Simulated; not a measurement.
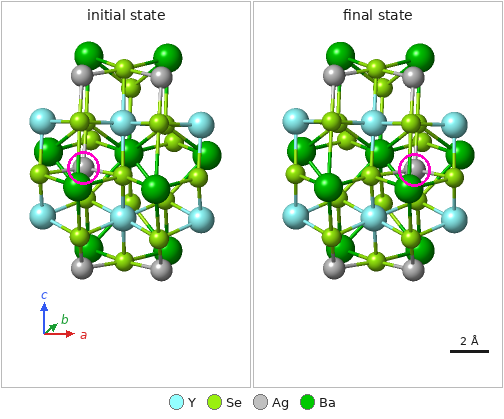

The two relaxed end points of a path for a defect cell of composition Ba$_{4}$Y$_{4}$Ag$_{3}$Se$_{12}$ with an Ag vacancy (23 atoms in the cell). A ball-and-stick model of the atoms within 6.3 Å of the middle of the path, seen slightly off an axis. The moving atom is ringed, with any periodic copies. Bonds to atoms that aren't drawn are left out.

These are results of DFT, PAW plane waves, PBE, not measurements.

Settings: plane-wave cutoff 420 eV; k-point mesh 2 × 2 × 2; Fermi-Dirac smearing 0.1 eV; 3 movable images; climbing image; force threshold 0.1 eV/Å; iteration limit 40.

Start:
```xyz
23
Lattice="8.4983 0.0000 0.0000 2.1246 -7.0318 0.0000 0.0000 0.0000 -10.6615" Properties=species:S:1:pos:R:3 pbc="T T T"
Y     0.0289   -0.0167   -0.0335
Y     0.0289   -0.0165   -5.2858
Se    4.2485   -5.0788  -10.1196
Se    2.1187   -1.8828   -4.7382
Se    2.1185   -1.8831   -0.5815
Se    4.2481   -5.0780   -5.8601
Ag    4.2478   -6.5904   -7.9892
Se    2.2283   -5.9945   -2.6594
Se    4.2527   -1.1094   -7.9907
Ba    2.1147   -3.4880   -7.9891
Ba    4.2199   -3.4538   -2.6594
Y     4.2128   -0.0125   -0.0345
Y     4.2128   -0.0128   -5.2837
Se    8.4939   -5.0933  -10.1367
Se    6.3719   -1.9315   -4.7856
Se    6.3719   -1.9319   -0.5335
Se    8.4948   -5.0925   -5.8425
Ag    8.4944   -6.5816   -7.9891
Ag    6.3722   -0.3580   -2.6595
Se    6.2726   -5.9772   -2.6592
Se    8.4906   -1.1033   -7.9906
Ba    6.3764   -3.5311   -7.9903
Ba    8.5225   -3.5622   -2.6597
```

End:
```xyz
23
Lattice="8.4983 0.0000 0.0000 2.1246 -7.0318 0.0000 0.0000 0.0000 -10.6615" Properties=species:S:1:pos:R:3 pbc="T T T"
Y     8.4606   -0.0149   -0.0322
Y     8.4603   -0.0128   -5.2823
Se    4.2478   -5.0968  -10.1350
Se    2.1185   -1.9335   -4.7809
Se    2.1214   -1.9364   -0.5321
Se    4.2461   -5.0950   -5.8414
Ag    4.2452   -6.5853   -7.9878
Se    2.0188   -5.9796   -2.6570
Se    4.2417   -1.1060   -7.9885
Ba    2.1246   -3.5317   -7.9857
Ba    4.2702   -3.5643   -2.6588
Y     4.2762   -0.0194   -0.0330
Y     4.2760   -0.0181   -5.2809
Se    8.4942   -5.0813  -10.1182
Se    6.3681   -1.8847   -4.7330
Se    6.3677   -1.8871   -0.5803
Se    8.4929   -5.0792   -5.8572
Ag    8.4949   -6.5916   -7.9868
Ag    2.1220   -0.3582   -2.6557
Se    6.4777   -5.9933   -2.6559
Se    8.4994   -1.1105   -7.9880
Ba    6.3642   -3.4927   -7.9889
Ba    8.4653   -3.4513   -2.6576
```

### What barrier does the band find between them, and by what path?

The barrier is about 1.58 eV in both directions, with image 2 at the top; the ends have the same energy. It is a vacancy jump: a nearby atom moves into the empty site and leaves its own site empty. An Ag atom travels furthest, 4.25 Å from end to end, along +a, on a path that bends up to 0.88 Å away from the straight line. At the highest image its nearest neighbour (Se) is 2.53 Å away, against 2.63 Å at the start, and the surrounding atoms stand up to 0.71 Å off the mean of their end positions. The band converged in 11 iterations. The largest component of the band force went from 140 to 0.064 eV/Å. The climbing image converged on the top of the path. Its curvatures weren't checked. The force threshold of 0.1 eV/Å is loose, so the barrier is approximate.

Energies of the converged images:

```
image  path (Å)  E (eV)
    0      0.00   0.000
    1      1.27   0.780
    2      2.54   1.582
    3      3.86   0.749
    4      5.17   0.000
```

The geometry at the top of the path:

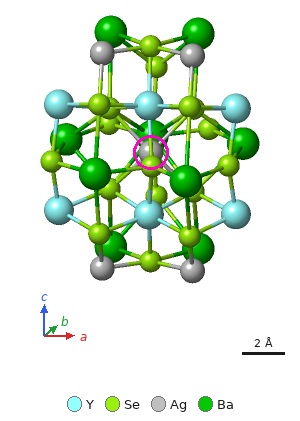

Limits of the set-up: the cell has an odd number of electrons but was run without spin polarisation; the k-point mesh may be coarse for a cell with partly filled bands; the periodic images lie only 7.3 Å apart, so the values are limited by the cell's size.

The run took 15 min on 4 threads of Arm Neoverse V2, on a shared host, peak memory 4.7 GiB.
